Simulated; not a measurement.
A periodic structure is given below.

```cif
data_structure
_symmetry_space_group_name_H-M 'P 1'
_symmetry_Int_Tables_number 1
_cell_length_a 5.7103
_cell_length_b 5.7103
_cell_length_c 25.2067
_cell_angle_alpha 90.000
_cell_angle_beta 90.000
_cell_angle_gamma 90.000
_cell_volume 821.92
loop_
_atom_site_label
_atom_site_type_symbol
_atom_site_fract_x
_atom_site_fract_y
_atom_site_fract_z
_atom_site_occupancy
Ti1 Ti 0.25000 0.25000 0.31057 1
Ti2 Ti 0.25000 0.75000 0.31057 1
Ti3 Ti 0.75000 0.25000 0.31057 1
Ti4 Ti 0.75000 0.75000 0.31057 1
Ti5 Ti 0.50000 0.50000 0.39066 1
Ti6 Ti 0.50000 0.00000 0.39066 1
Ti7 Ti 0.00000 0.50000 0.39066 1
Ti8 Ti 0.00000 0.00000 0.39066 1
Ti9 Ti 0.74978 0.74978 0.47363 1
Ti10 Ti 0.74978 0.25022 0.47363 1
Ti11 Ti 0.25022 0.74978 0.47363 1
Ti12 Ti 0.25022 0.25022 0.47363 1
Ti13 Ti 0.00000 0.00000 0.55471 1
Ti14 Ti 0.00000 0.50000 0.54882 1
Ti15 Ti 0.50000 0.00000 0.54882 1
Ti16 Ti 0.50000 0.50000 0.54802 1
C1 C 0.00000 0.00000 0.68943 1
O1 O 0.00000 0.00000 0.64371 1
```

What does this file describe?

The solid is Ti₁₆CO. Atoms per cell: 18 (16 Ti, 1 C, 1 O). Coordination numbers (contacts within bonding distance): Ti 8 to 12 (mean 10.1), C 1 and O 2.

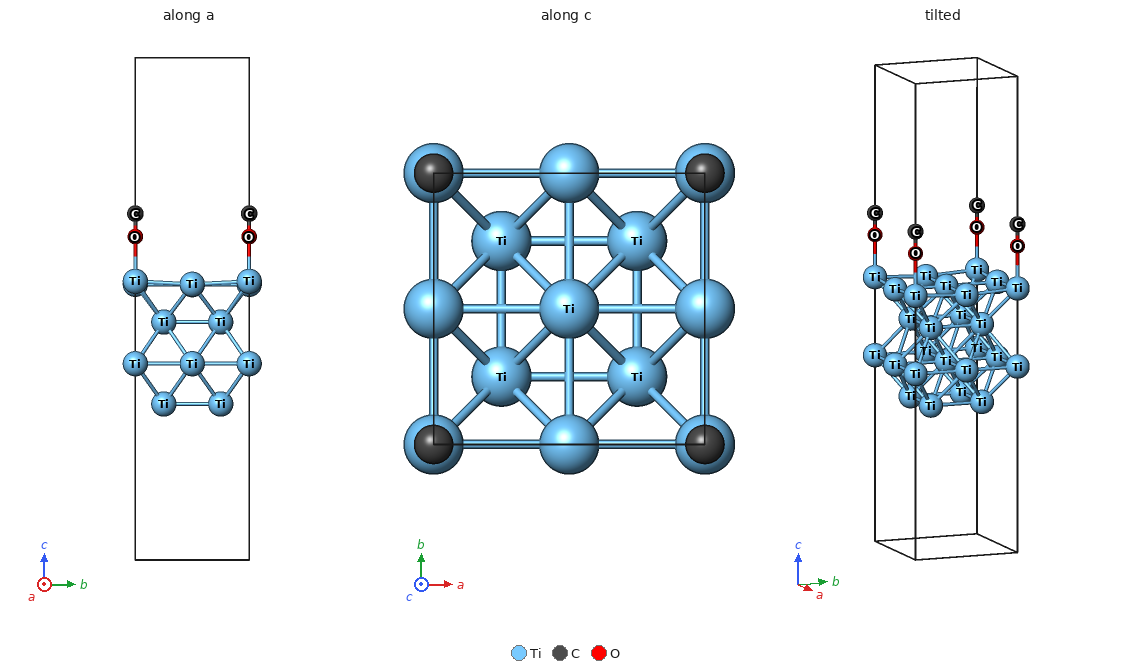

An orthographic ball-and-stick view of the structure, along the a axis, along the c axis and slightly off an axis. The lines enclose the simulation cell; boundary atoms appear with their images. Colours: titanium blue, carbon dark grey, oxygen red.

The cell started as a structure based on an entry of the Crystallography Open Database, from which, or from its relaxed cell, a slab was cut and an adsorbate added. The atoms were relaxed in a fixed cell with DFT PBE+D3(BJ), scalar-relativistic, plane waves, PAW, but for eight held in place.

Cost: the PBE+D3(BJ) relaxation behind this (18 atoms in its input) took 69 s on 4 threads of Intel Xeon 6975P-C (Granite Rapids), with a peak memory of 2.1 GiB. The command was `dft run input.yaml --threads 4 --pin off --max-ram 10240MiB --backend cpu --events-out ev --progress --plain --runs-dir out`. The host was shared, so the time is rough. The program was a development build.
